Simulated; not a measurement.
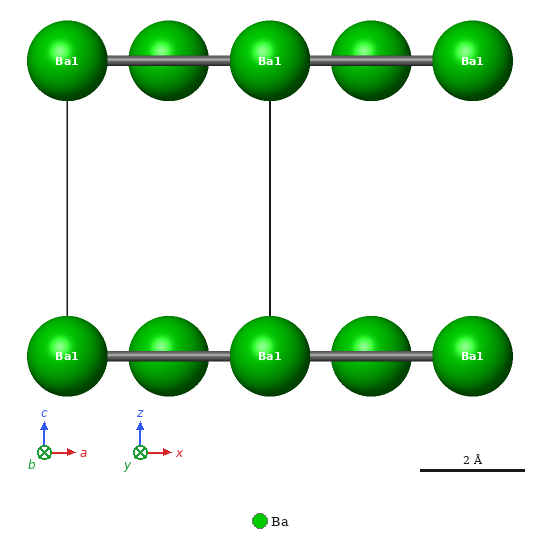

Solid Ba (Cmmm): the cell is strained along x alone, with the atoms kept at their fractional coordinates. x, y and z are the Cartesian axes of the input. The picture shows the reference cell. A ball-and-stick model of the conventional cell (2 times the calculation's cell), repeated 2 × 1 × 1 with one cell outlined, seen along the b axis. Lengths and directions refer to the drawn axes.

Theory: DFT PBE+D3(BJ), scalar-relativistic, plane waves, PAW. Set-up: plane-wave cutoff 420 eV; k-point mesh 14 × 14 × 8; occupations gaussian; smearing width 0.15 eV; no spin polarisation. Energies (free energies at the smearing named) are counted from the cell as listed in its source, which wasn't relaxed.

The input:
```yaml
crystal:
  lattice:
    - [1.955, -3.65, 0.0]
    - [1.955, 3.65, 0.0]
    - [0.0, 0.0, 5.7]
  atoms:
    - { symbol: Ba, position: [0.0, 0.0, 0.0] }
basis:
  ecutwfc: 420
kpoints:
  mp_grid: { grid: [14, 14, 8] }
hamiltonian:
  xc: pbe
  dispersion: d3bj
scf:
  occupations: { method: gaussian, width: 0.15 }
output:
  forces: true
  stress: true
  eigenvalues: true
```

### Predict the energy profile (the strain: −0.040, −0.030, −0.020, −0.010, 0.000, 0.010, 0.020, 0.030, 0.040).

| strain | energy change (meV/atom) |
| --- | --- |
| −0.040 | 57.7 |
| −0.030 | 41.2 |
| −0.020 | 26.1 |
| −0.010 | 12.3 |
| 0.000 | 0.0 |
| 0.010 | −11.0 |
| 0.020 | −20.8 |
| 0.030 | −29.4 |
| 0.040 | −36.8 |

The lowest computed point lies at the strain 0.04 (−36.8 meV/atom). The energy is still falling at the end of the range, so the minimum along this coordinate lies there or beyond. The curvature at zero strain, (1/V) d²E/dε², is about 26 GPa; it is C₁₁ with clamped ions. The distortion keeps the space group Cmmm. At the strain −0.04 the cell of the drawing goes a 3.910 → 3.754 Å.

Time and hardware: 9 of the runs behind this (PBE+D3(BJ) single point) took 9.5 to 10 s of wall time each (median 9.8 s), on one thread (processor not recorded). The program was a development build.
